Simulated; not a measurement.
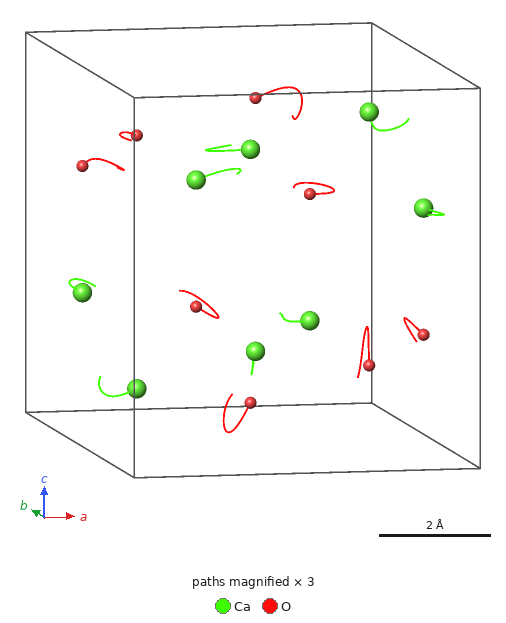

First-principles dynamics of a 16-atom cell of CaO (set up in P6_3/mmc), 64 fs long. Lines trace each atom's path, in the colour of its element; spheres stand at the starting positions. The excursions are magnified 3 times. Seen slightly off an axis in the simulation cell.

Level of theory: DFT PBE, scalar-relativistic, plane waves, PAW. Run with plane-wave cutoff 420 eV; k-point mesh 2 × 2 × 2; Fermi-Dirac smearing 0.103 eV; volume 1.04 times that of the reference cell; constant energy (NVE); velocities drawn for 1200 K; time step 2 fs.

**How do the atoms move?**

Root-mean-square distances from the starting positions over the second half, with the common drift of all atoms taken out: Ca 0.21 Å, O 0.17 Å. The run lasts only 64 fs, too short to tell vibration from diffusion. Over the second half the temperature averages 520 K (spread ±106 K). The first frame carries almost no forces, so kinetic energy first flows into potential energy: the temperature drops from 1200 to 240 K within 28 fs, and without a thermostat its mean stays below the start. The potential energy still changes at the end, so equilibrium isn't shown. The potential energy in the second half lies on average 82.6 meV per atom above the first frame. The mean pressure there is 0.1 GPa.

The PBE dynamics run behind this (16 atoms in its input) needed 71 s of wall time on 4 threads (processor not recorded). Launch command: `dft run input.yaml --threads 4 --pin off --max-ram 5120MiB --backend cpu --events-out ev --progress --plain --runs-dir out`. The program was a development build.
